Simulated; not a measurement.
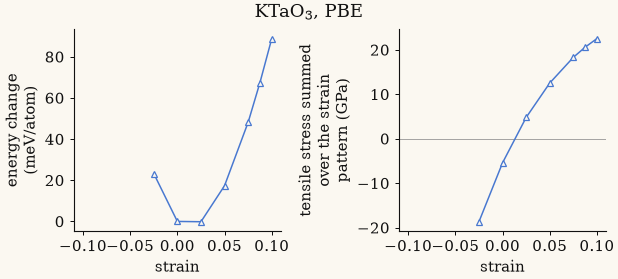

The picture above shows the energy change and tensile stress summed over the strain pattern against strain for KTaO₃, space group Pm-3m (No. 221).

Starting cell:
```
CELL_PARAMETERS angstrom
3.98830 0.00000 0.00000
0.00000 3.98830 0.00000
0.00000 0.00000 3.98830
ATOMIC_POSITIONS crystal
K 0.50000 0.50000 0.50000
Ta 0.00000 0.00000 0.00000
O 0.50000 0.00000 0.00000
O 0.00000 0.50000 0.00000
O 0.00000 0.00000 0.50000
```

Calculation: homogeneous strain of a crystal along one Voigt pattern with engineering shear, fractional coordinates fixed, by plane-wave density functional theory with PAW datasets, free energies less that of the undisturbed cell; scalar-relativistic. Level: PBE, no spin polarisation.

```csv
setting,value
wave cutoff,420 eV
k mesh,8×8×8
occupations,Gaussian
smearing width,0.05 eV
k shift,"(0, 0, 0) (mesh steps)"
start,as given
strain pattern,"(1, 0, 0, 0, 0, 0) (xx yy zz yz xz xy with engineering shear)"
```

The points at strain −0.1000, −0.0750 and −0.0500 are left out of the plot. What values does the calculation give there?

```tsv
strain	energy change (meV/atom)	tensile stress summed over the strain pattern (GPa)
-0.1000	308	-85
-0.0750	168	-58
-0.0500	76	-36
```

Keep in mind: reference crystal is not relaxed.

Run times: 10 of the runs behind this (PBE single point; inputs of 5 atoms) took 5 to 9.8 s of wall time each (median 7.1 s), on one thread of Arm Neoverse V1. Launch command: `dft run input.yaml --threads 1 --pin off --max-ram 2560MiB --backend cpu --events-out ev --progress --plain --runs-dir out`. The hosts were shared with other jobs. The program was a development build.
